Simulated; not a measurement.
**Energy of Al₂O₃ along a strain of the cell**

System: Al₂O₃ (P-1, 10 atoms in the cell).
Method: DFT r2SCAN, scalar-relativistic, plane waves, PAW, no spin polarisation.

The 5 runs differ only in the geometry, by a strain of the cell at fixed fractional positions. Against run 3, the strain is εyz = η. The structure derives from a Materials Project entry.

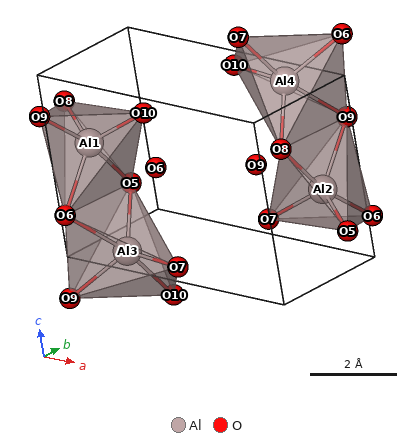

Figure 1. The structure of run 3 (polyhedral view of the cell of the calculation, seen slightly off an axis; polyhedra are completed across the faces of the cell; atoms are numbered from 1 in the order of the input). An atom can appear more than once, as a periodic image.

### Input of run 3
```yaml
crystal:
  lattice:
    - [4.3705679285, -2.8524977169, 0.0189657509]
    - [4.3705679285, 2.8526282027, 0.0332285657]
    - [-2.1300798226, 0.0115589295, 4.6235718181]
  atoms:
    - { symbol: Al, position: [0.0743165437, 0.2560057649, 0.5796806231] }
    - { symbol: Al, position: [0.9256834563, 0.7439942351, 0.4203193769] }
    - { symbol: Al, position: [0.2560057649, 0.0743165437, 0.0796806231] }
    - { symbol: Al, position: [0.7439942351, 0.9256834563, 0.9203193769] }
    - { symbol: O, position: [0.1765713806, 0.3953041336, 0.349259219] }
    - { symbol: O, position: [0.0413372518, 0.9586627482, 0.25] }
    - { symbol: O, position: [0.6046958664, 0.8234286194, 0.150740781] }
    - { symbol: O, position: [0.8234286194, 0.6046958664, 0.650740781] }
    - { symbol: O, position: [0.9586627482, 0.0413372518, 0.75] }
    - { symbol: O, position: [0.3953041336, 0.1765713806, 0.849259219] }
basis:
  ecutwfc: 500
kpoints:
  mp_grid: { grid: [6, 6, 6] }
hamiltonian:
  xc: r2scan
scf:
  occupations: { method: gaussian, width: 0.05 }
output:
  forces: true
  stress: true
  eigenvalues: true
```

Command:
```bash
dft run input.yaml --threads 2 --pin off --max-ram 5120MiB --backend cpu --events-out ev --progress --plain --runs-dir out
```

Lattice vectors (Å) and fractional positions of run 3:
```
   4.370568   -2.852498    0.018966
   4.370568    2.852628    0.033229
  -2.130080    0.011559    4.623572
Al  0.074317  0.256006  0.579681
Al  0.925683  0.743994  0.420319
Al  0.256006  0.074317  0.079681
Al  0.743994  0.925683  0.920319
O   0.176571  0.395304  0.349259
O   0.041337  0.958663  0.250000
O   0.604696  0.823429  0.150741
O   0.823429  0.604696  0.650741
O   0.958663  0.041337  0.750000
O   0.395304  0.176571  0.849259
```

Run 2 differs from it as follows:
```diff
-    - [4.3705679285, -2.8524977169, 0.0189657509]
-    - [4.3705679285, 2.8526282027, 0.0332285657]
-    - [-2.1300798226, 0.0115589295, 4.6235718181]
+    - [4.3705679285, -2.8526934456, 0.0403599731]
+    - [4.3705679285, 2.852432474, 0.0118343435]
+    - [-2.1300798226, -0.0231178591, 4.6235718181]
```

### Results, with one run withheld

```csv
run,strain parameter η (%),"free energy per atom, from the lowest run given (meV)",pressure (GPa),gap on the mesh (eV)
1,−1.2500,1.97,0.07,5.43
2,−0.7500,?,?,?
3,0.0000,0.00,0.02,5.44
4,0.3750,0.69,0.04,5.44
5,0.6250,1.47,0.06,5.43
```

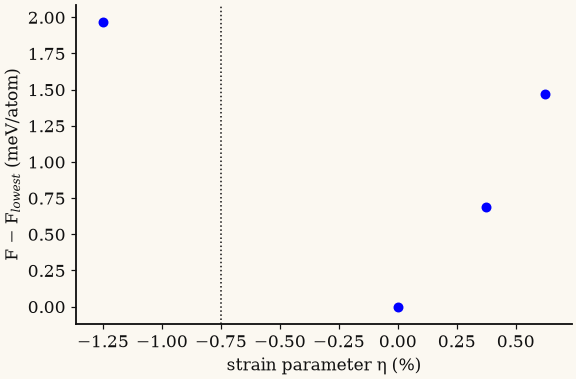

Figure 2. Free energy per atom of the runs given; the dotted line marks run 2.

Fit the runs given and predict run 2.

A quadratic polynomial in the coordinate, fitted to the 4 runs given, misses them by under 0.01 meV per atom. With x = η + 0.0625, it reads F = −0.055529 + 0.78131 x + 2.0943 x² (meV per atom). At run 2 it gives 0.40 meV per atom, and the run itself gives 0.39. The fit has its minimum at η = −0.2490 %.

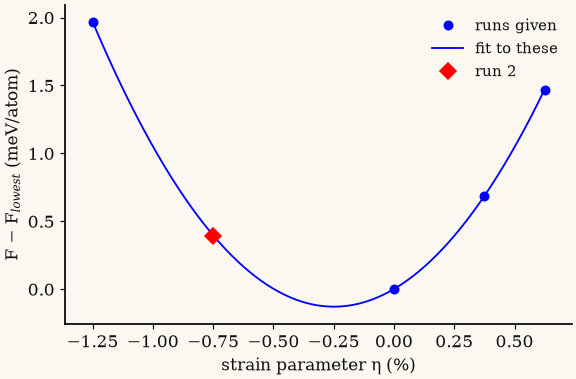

Figure 3. The fit and the withheld run.

### Output, shortened to warnings, some set-up lines, iterations and results (run 2)
```
Basis set: ecut = 500 eV, 2937 PW (Γ), exchange–correlation on 160×160×160 points (64 copies of the dense FFT grid, shifted against one another)
Symmetry: 2 space group operations
k-points: 112 of 216
Initial density: superposition of atomic densities (neutral atoms: chi_scale 0, normalization atom), corrected by the library's trained network
[...]
SCF iter   1: F=—  HF=-5588.794784 eV  |F-HF|=—  |Δ(HF+E_count)|=         —  Δρ=7.74e-3  dr2=7.01e-2  dr2_τ=6.51e-1  ethr=1.77e-3  ⟨swp⟩=6.9  Hψ=20014  notcnv=0  defer=62
SCF iter   2: F=—  HF=-5589.220209 eV  |F-HF|=—  |Δ(HF+E_count)|=   4.25e-1  Δρ=4.84e-3  dr2=1.67e-2  dr2_τ=1.75e-3  ethr=1.46e-4  ⟨swp⟩=3.0  Hψ=8618  notcnv=0  defer=506
SCF iter   3: F=—  HF=-5589.220108 eV  |F-HF|=—  |Δ(HF+E_count)|=   1.01e-4  Δρ=9.58e-4  dr2=7.97e-4  dr2_τ=1.48e-4  ethr=3.49e-5  ⟨swp⟩=3.0  Hψ=5932  notcnv=0  defer=394
SCF iter   4: F=—  HF=-5589.220100 eV  |F-HF|=—  |Δ(HF+E_count)|=   7.97e-6  Δρ=1.66e-4  dr2=2.32e-5  dr2_τ=2.95e-6  ethr=1.66e-6  ⟨swp⟩=2.0  Hψ=5898  notcnv=0  defer=394
SCF iter   5: F=—  HF=-5589.220111 eV  |F-HF|=—  |Δ(HF+E_count)|=   1.07e-5  Δρ=6.01e-5  dr2=3.59e-6  dr2_τ=4.39e-7  ethr=4.84e-8  ⟨swp⟩=2.0  Hψ=5192  notcnv=0  defer=394
SCF iter   6: F=—  HF=-5589.220110 eV  |F-HF|=—  |Δ(HF+E_count)|=   3.72e-7  Δρ=1.95e-5  dr2=3.87e-7  dr2_τ=5.30e-8  ethr=7.49e-9  ⟨swp⟩=2.0  Hψ=5622  notcnv=0  defer=394
SCF iter   7: F=-5589.220110 eV  HF=-5589.220110 eV  |F-HF|=2.26e-9  |Δ(HF+E_count)|=   8.17e-8  Δρ=6.37e-6  dr2=5.36e-8  dr2_τ=2.54e-9  ethr=2.08e-10  ⟨swp⟩=12.1  Hψ=18301  …
SCF 1 converged in 7 iterations: F = -5589.220110 eV  dr2 = 5.36e-8
SCF converged after 7 iterations
Free energy (F): -5589.220110 eV
Harris-Foulkes:  -5589.220110 eV  (|F-HF|=2.26e-9)
Internal energy: -5589.220110 eV  (E = F + TS)
E sigma→0 (E₀):  -5589.220110 eV
Fermi energy:    6.115703 eV
--- Per-component energies (eV) ---
  E_band       = -150.174649
  E_kinetic    = 1185.279857
  E_local      = -2768.518509  (includes V_loc(G=0)·N_el)
  E_nonlocal   = 320.220906
  E_hartree    = 1040.402672
  E_xc         = -597.696411
  E_vxc        = -775.282387  (∫ρ·V_xc dr)
  E_paw        = -2857.063916  (= ΣΔE_a)
  E_vpaw       = -241.116592  (= ΣTr[D̂ρ^β])
  E_aug_tail   = 0.006398  (compensation charges beyond the density's cutoff)
  E_vtau       = 48.418586  (kinetic-family band-sum trace: ∫τ·v_τ [+ j·A + Jᵃ·Aᵃ] dr)
  E_ewald      = -1911.419030
  E_core_change = -0.432078  (= ΣΔE_core)
  E_smearing   = -0.000000  (= −TS)
  E_closure    = -0.000000  (closes the sum)
  Σ components = -5589.220110   (vs F -5589.220110, Δ=0.00e0)
--- Forces (eV/Å), atoms counted from 1 ---
  atom   1  Al     0.02560508    -0.10487437     0.13516848
  atom   2  Al    -0.02560508     0.10487437    -0.13516848
  atom   3  Al    -0.02323580    -0.11170782    -0.13542664
  atom   4  Al     0.02323580     0.11170782     0.13542664
  atom   5  O      0.05269630     0.01528254     0.06758456
  atom   6  O     -0.02679619    -0.00089361    -0.08999884
  atom   7  O      0.04965180    -0.01241477     0.06332046
  atom   8  O     -0.05269630    -0.01528254    -0.06758456
  atom   9  O      0.02679619     0.00089361     0.08999884
  atom  10  O     -0.04965180     0.01241477    -0.06332046
  max |Σ_I F_I| component: 6.94e-18 eV/Å
--- Stress (GPa, compression-positive) ---
        0.012394       0.001784       0.012441
        0.001767       0.036051       1.452619
        0.012474       1.452632       0.041817
  P = ⅓ Tr σ = 0.0301 GPa (0.301 kbar)
```

Timing: 5 timed runs behind this (r2SCAN single point; inputs of 10 atoms) needed 23 to 26 s of wall time each (median 24 s), on 2 threads of Intel Xeon Platinum 8488C (Sapphire Rapids). The hosts were shared, and the program was a development build.
